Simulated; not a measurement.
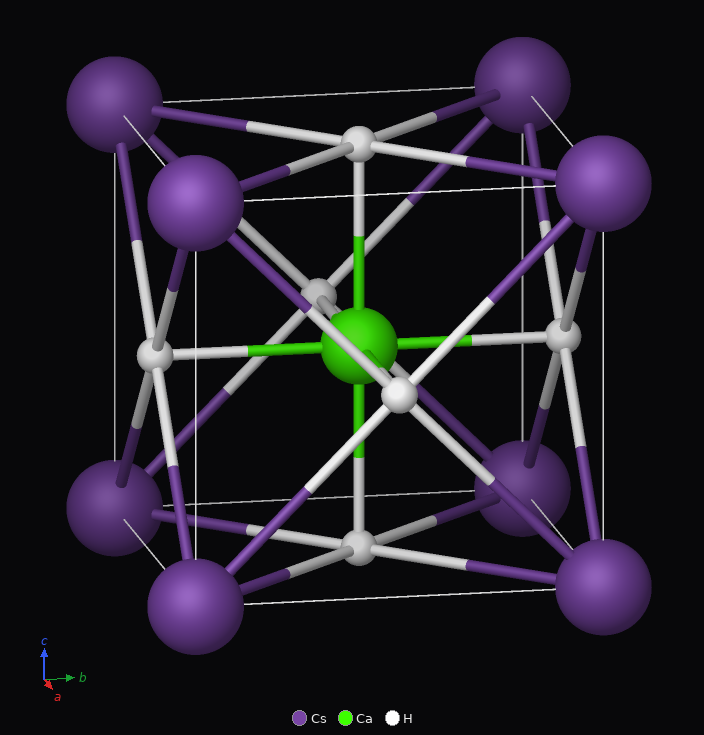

The figure gives a ball-and-stick picture of the atoms, viewed slightly off an axis. The conventional unit cell is outlined; an atom on or near a face, edge or corner is repeated at each equivalent position.

CsCaH3, cubic perovskite, space group Pm-3m (No. 221), a = 4.736 Å, b = 4.736 Å, c = 4.736 Å, α = 90.00°, β = 90.00°, γ = 90.00°. It goes back to a structure listed in the Materials Project. The cell was then strained or its atoms displaced on purpose. It was run through an electronic-structure code as a DFT input.

This one geometry was computed with an electronic-structure code (DFT, plane waves, PAW) at three levels of theory: HSE06, PBE and r2SCAN. It was relaxed with r2SCAN and then strained.

Question: How does the band gap change with the level of theory?

Answer: PBE: a gap of 3.22 eV, direct; r2SCAN: a gap of 3.71 eV, direct; HSE06: a gap of 4.37 eV, direct.

Question: Collect the results in a table.

Answer:
| level | cutoff (eV) | k-mesh of the run's cell | gap (eV) | pressure (GPa) |
| --- | --- | --- | --- | --- |
| HSE06 | 420 | 4×4×4 | 4.37 | -1.7 |
| PBE | 420 | 6×6×6 | 3.22 | -1.5 |
| r2SCAN | 500 | 6×6×6 | 3.71 | -1.8 |

Gaps are taken on the k-mesh, the band path or extra points of each run.

Wall times with 5 atoms in the input: PBE single point, 0.99 s; r2SCAN single point, 2.6 s; HSE06 single point, 29 s. They ran on 4 threads of Arm Neoverse V1. The times give a sense of scale, and aren't a controlled comparison. The hosts were shared, so the times are rough. The program was a development build.
